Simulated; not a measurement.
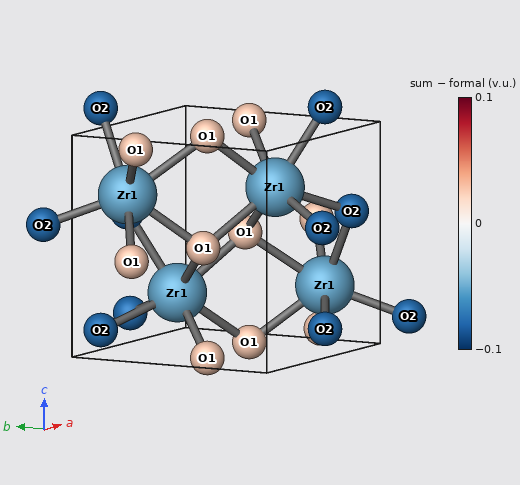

Atoms of ZrO$_{2}$ (Pca2_1, No. 29) coloured by their computed bond-valence sum less the size of their formal valence (view from a free direction).

Bond valence s = exp((R0 − d)/b), R0 fitted to published crystal structures with b = 0.37 Å; R0 in Å: Zr4+–O 1.933.

Source of the atomic positions: the geometry relaxed with DFT, r2SCAN+rVV10, plane waves, PAW.

```
Zr O
1.0
     5.27200    0.00000    0.00000
     0.00000    5.06177    0.00000
     0.00000    0.00000    5.08404
Zr O
4 8
Direct
  0.03085 0.73296 0.74754
  0.53085 0.26704 0.74754
  0.96915 0.26704 0.24754
  0.46915 0.73296 0.24754
  0.23178 0.46194 0.49884
  0.36751 0.92985 0.60962
  0.86751 0.07015 0.60962
  0.73178 0.53806 0.49884
  0.13249 0.92985 0.10962
  0.76822 0.53806 0.99884
  0.63249 0.07015 0.10962
  0.26822 0.46194 0.99884
```

Site labels: Zr1 at 0.031, 0.733, 0.748; O1 at 0.232, 0.462, 0.499; O2 at 0.368, 0.930, 0.610.

Give the sums of all sites.

Answer.
| site | x, y, z | formal valence | bond-valence sum | difference |
| --- | --- | --- | --- | --- |
| Zr1 | 0.031, 0.733, 0.748 | +4 | 3.95 | -0.05 |
| O1 | 0.232, 0.462, 0.499 | −2 | 2.03 | 0.03 |
| O2 | 0.368, 0.930, 0.610 | −2 | 1.92 | -0.08 |

Is the structure strained by this measure?

Answer. The global instability index (root mean square of the differences over all atoms) is 0.05 v.u.: little strain.

Timing: the r2SCAN+rVV10 relaxation behind this (12 atoms in its input) needed 5.7 s on one NVIDIA H100 GPU, with 2 threads of AMD EPYC 7R13 (Zen 3). The host was shared with other jobs. The program was a development build.
